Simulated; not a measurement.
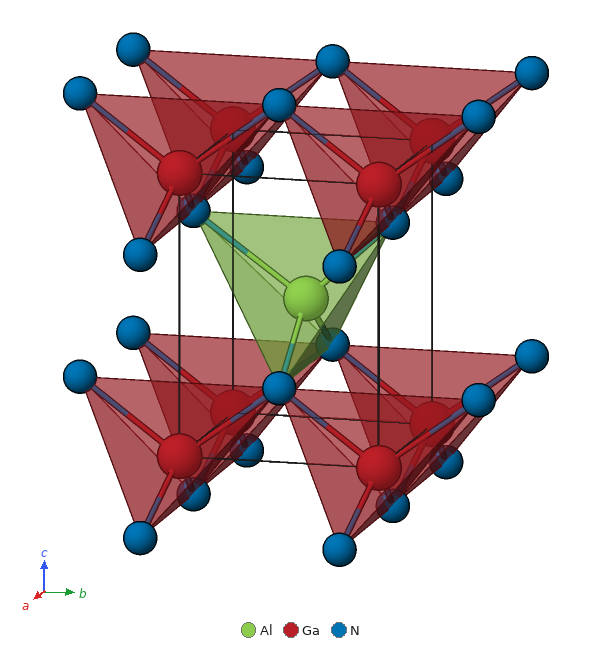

Crystal structure, polyhedral style, seen slightly off an axis. The simulation cell is outlined; an atom on or near a face, edge or corner is repeated at each equivalent position. Some neighbours outside the box are added.

The program read this input:
```yaml
crystal:
  lattice:
    - [3.1152864692, 0.0, 0.0]
    - [0.0, 3.1152864692, 0.0]
    - [0.0, 0.0, 4.3843301683]
  atoms:
    - { symbol: Al, position: [0.5, 0.5, 0.5] }
    - { symbol: Ga, position: [0.0, 0.0, 0.0] }
    - { symbol: "N", position: [0.5, -0.0641995534, 0.785668327] }
    - { symbol: "N", position: [0.0, 0.5, 0.2599486754] }
basis:
  ecutwfc: 420
kpoints:
  mp_grid: { grid: [8, 8, 6] }
hamiltonian:
  xc: lda
scf:
  occupations: { method: gaussian, width: 0.05 }
output:
  forces: true
  stress: true
  eigenvalues: true
```
Run as:
```sh
dft run input.yaml --threads 2 --pin off --max-ram 5120MiB --backend cpu --events-out ev --progress --plain --runs-dir out
```

The numbers come from an electronic-structure code, DFT LDA, scalar-relativistic, plane waves, PAW, using 420 eV cutoff, 8×8×6 k-mesh, Gaussian smearing of 0.05 eV, no spin polarisation.

What is the electronic character?

A semiconductor at this level, with a gap of 2.70 eV on the k-mesh (the true edges may lie between mesh points, so the gap can be somewhat smaller).

Would the cell expand or shrink if it could?

The computed pressure is 4.1 GPa (compressed: it would expand). The stress isn't hydrostatic: its largest component is 9.7 GPa in size.

The structure was taken from a structure listed in the Materials Project. The cell was then strained or its atoms displaced on purpose. A calculation with the program used it as input.

At this level of theory the run's own cell isn't at rest (compressed, at 4 GPa and forces up to 3.5 eV/Å), so its distances can differ from those at equilibrium, the more so the softer the solid.

The LDA single point behind this (4 atoms in its input) took 2.6 s of wall time on 2 threads of Intel Xeon Platinum 8375C (Ice Lake), with a peak memory of 0.45 GiB. The host was shared, so the time is rough. The program was a development build.
